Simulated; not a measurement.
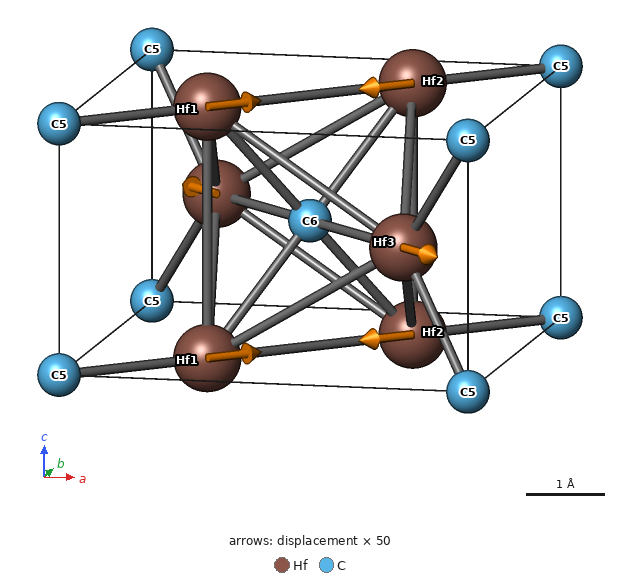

This is a relaxation of solid Hf2C (a generated structure, set up in P4_2/mnm). The starting structure is drawn; orange arrows show the displacements (the part carried along by the change of the cell is left out), magnified 50 times.

The picture is a ball-and-stick view of the cell of the calculation, seen slightly off an axis.

Case: N → C on all its sites, cell and atoms relaxed.

All numbers below come from DFT PBE, scalar-relativistic, plane waves, PAW.

The input:
```yaml
crystal:
  lattice:
    - [5.3948479917, 0.0, 0.0]
    - [0.0, 5.3948479917, 0.0]
    - [0.0, 0.0, 3.2882212642]
  atoms:
    - { symbol: Hf, position: [0.2953028374, 0.2953028374, 0.0] }
    - { symbol: Hf, position: [0.7046971626, 0.7046971626, 0.0] }
    - { symbol: Hf, position: [0.7953028374, 0.2046971626, 0.5] }
    - { symbol: Hf, position: [0.2046971626, 0.7953028374, 0.5] }
    - { symbol: C, position: [0.0, 0.0, 0.0] }
    - { symbol: C, position: [0.5, 0.5, 0.5] }
basis:
  ecutwfc: 420
kpoints:
  mp_grid: { grid: [8, 8, 12] }
hamiltonian:
  xc: pbe
scf:
  occupations: { method: gaussian, width: 0.1 }
output:
  forces: true
  stress: true
  eigenvalues: true
relax:
  adjacent_minimum: "off"
  f_tol: 0.01
  max_steps: 60
  cell: { stress_tol: 0.1 }
```

Launched with:
```bash
dft run input.yaml --threads 1 --pin off --max-ram 2560MiB --backend cpu --events-out ev --progress --plain --runs-dir out
```

Q: What did the optimiser do to the structure, and how much energy did it gain?

A: After 2 accepted moves (4 points after the start) the energy has fallen by 13.1 meV per atom. Largest force component: 0.17 eV/Å at the start, 0.00093 eV/Å at the end. Pressure: 5.97 GPa at the start and 0.02 GPa at the end. The line search rejected the trial step at point 1 of the run, counted from 0. The SCF was repeated once at an unchanged geometry on a basis and grid sized afresh for the cell, which shifted the energy by 0.6 meV per atom at most. The largest moves relative to the cell, 0.017 Å, are those of Hf1, Hf2, Hf3 and Hf4. Hf2 goes along [−1 −1 0]. C stays in place. The drawn cell changes as follows: a = b 5.395 → 5.426 Å (+0.6 %), c 3.288 → 3.359 Å (+2.1 %); the volume changes by +3.3 %. Some distances before and after: Hf1–Hf1 3.288 → 3.359 Å, Hf1–Hf3 3.197 → 3.232 Å, Hf1–C5 2.253 → 2.283 Å, Hf1–C6 2.268 → 2.288 Å. The space group stays P4_2/mnm (No. 136).

The PBE cell relaxation behind this (6 atoms in its input) took 2.6 min of wall time on one thread of Intel Xeon Platinum 8488C (Sapphire Rapids), with a peak memory of 0.81 GiB. The host was shared with other jobs. The program was a development build.
